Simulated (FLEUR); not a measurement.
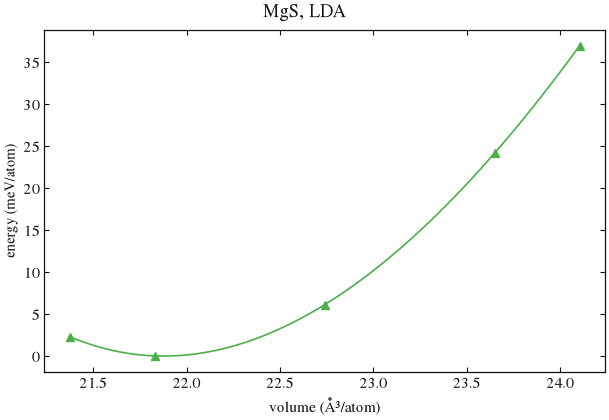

The figure shows the energy against volume for MgS, space group F-43m (No. 216).

Cell as given: a = 4.007 Å, b = 4.007 Å, c = 4.007 Å, α = 60.00°, β = 60.00°, γ = 60.00°; 2 atoms.

Calculation (FLEUR MaX-R8.1 (later development tree)): all-electron LAPW DFT, no spin polarisation; energies at scaled volumes of the given cell, shape and fractions fixed, counted from the fit's minimum, third-order Birch-Murnaghan fit. Level: LDA.

- k mesh: 8×8×8
- occupations: Fermi–Dirac
- smearing width: 0.05 eV
- potentials: all electron
- program settings: basis FLAPW, kmax 4.71 1/bohr

Tabulate the plotted points.

```json
{"volume (Å³/atom)": "21.38", "energy (meV/atom)": "2.29"}
{"volume (Å³/atom)": "21.83", "energy (meV/atom)": "0.02"}
{"volume (Å³/atom)": "22.74", "energy (meV/atom)": "6.13"}
{"volume (Å³/atom)": "23.65", "energy (meV/atom)": "24.20"}
{"volume (Å³/atom)": "24.10", "energy (meV/atom)": "36.98"}
```
